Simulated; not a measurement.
**Geometry relaxation of Al4ZnGa11N16 (charge +1) (part 3 of 3)**

The same run, continued: Al4ZnGa11N16 (defect cell, 32 atoms in the cell, total charge +1); DFT PBEsol, scalar-relativistic, plane waves, PAW, no spin polarisation; cutoff 420 eV, 2×2×2 k-mesh, Gaussian smearing of 0.01 eV. The structure derives from a Materials Project entry. It belongs to a series of runs on one base structure; here: Zn on a Ga site (c), charge +1, atoms relaxed at the host's cell.

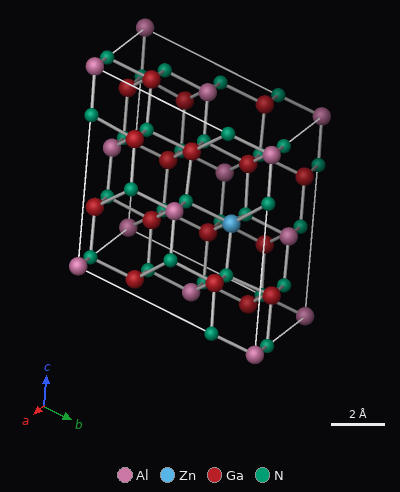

**Figure 1.** The geometry at step 4 of the log (ball-and-stick view of the cell of the calculation, seen slightly off an axis).

The cell is charged and computed with a neutralising background, so its energy and pressure depend on the cell and aren't those of a real crystal. The k-point mesh may be coarse for a cell of this size, so the results may not be converged.

Timing: the PBEsol relaxation behind this (32 atoms in its input) took 20 s on 4 threads of virtual AMD Turin (Zen 5), with a peak memory of 1.2 GiB. The machine was shared, so the time is rough. The program was a development build.
